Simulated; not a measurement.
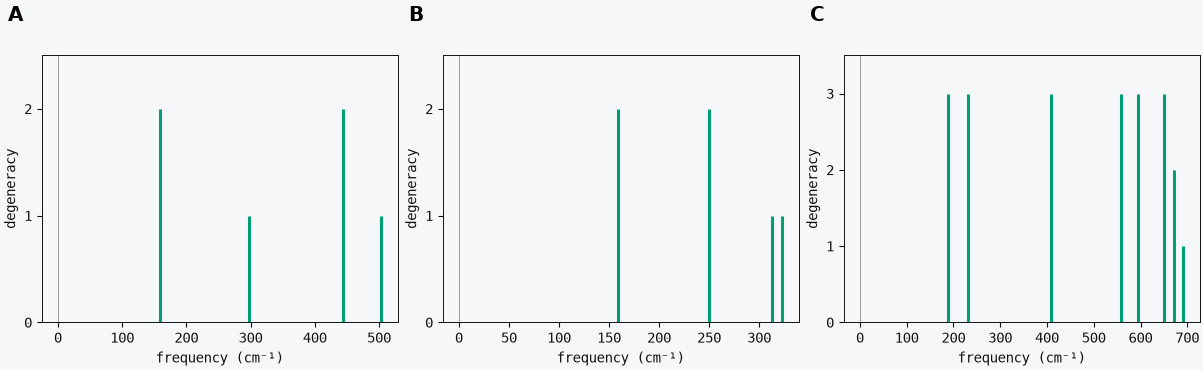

Each panel shows the zone-centre optical phonon frequencies (the three acoustic modes are left out) for one of these solids: AlGa₃N₄, P-43m (No. 215), 11.1 Å³/atom; Ti₂O, P-3m1 (No. 164), 11.9 Å³/atom; ZrS₂, P-3m1 (No. 164), 22.4 Å³/atom.

How it was computed, with an electronic-structure code: harmonic phonon frequencies at the zone centre with atoms at rest in the given cell, without the long-range term of polar modes, the three translations left out, imaginary frequencies are negative; plane waves with PAW datasets, Γ-centred k mesh. Level: PBEsol, no spin polarisation.

Match the panels to the solids.

Answer. A is Ti₂O (modes from 159.4 to 503.6 cm⁻¹); B is ZrS₂ (modes from 159.2 to 323.2 cm⁻¹); C is AlGa₃N₄ (modes from 188.5 to 691.6 cm⁻¹).

For AlGa₃N₄, limits of the calculation: response not fully shown to be converged on the k mesh.

For Ti₂O, limits of the calculation: metal sensitive to the k mesh; no spin polarisation, a magnetic state may lie lower.

Timing: 3 timed runs behind this (PBEsol phonon) took 1.9 to 5.6 min of wall time each, on 1 to 2 threads of various AMD EPYC and Intel Xeon processors. The hosts were shared with other jobs. The program was a development build.
